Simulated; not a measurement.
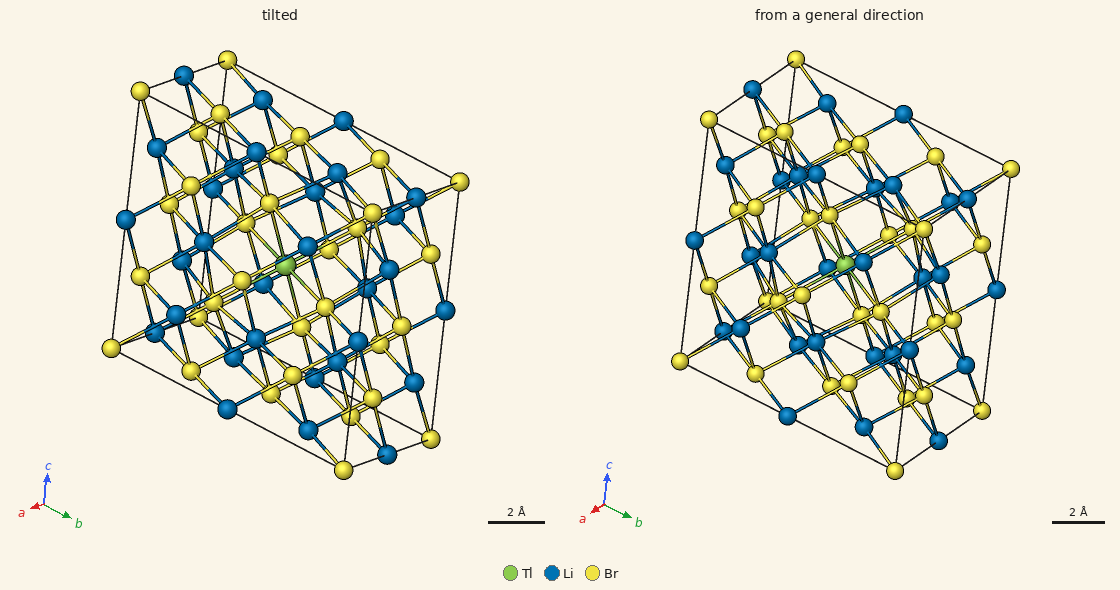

An orthographic ball-and-stick view of the structure, slightly off an axis and from a general direction. The supercell is drawn as a box. The host is LiBr, in a cell of 32 sites, and the cell is neutral.

> What kind of defect was put in?

Thallium on a lithium site (a substitutional impurity). It is bonded to six Br in an octahedral arrangement at about 3.0 Å.

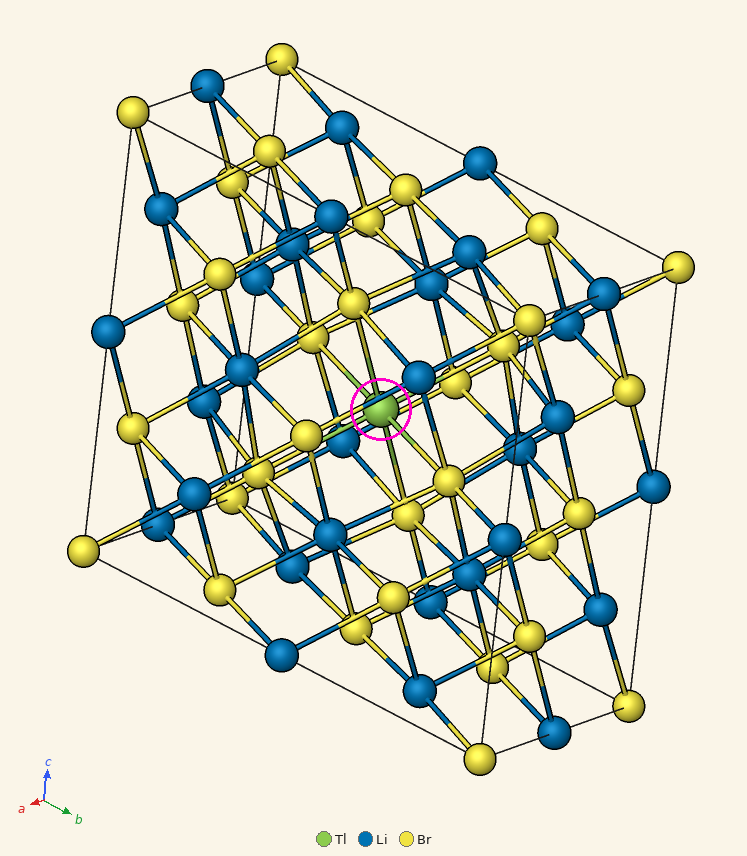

The same cell with a ring at the defect's site.

The atoms were relaxed in the host's cell with DFT PBE, scalar-relativistic, plane waves, PAW.

Cost: the PBE relaxation behind this (32 atoms in its input) needed 19 s of wall time on 4 threads (processor not recorded). The program was a development build.
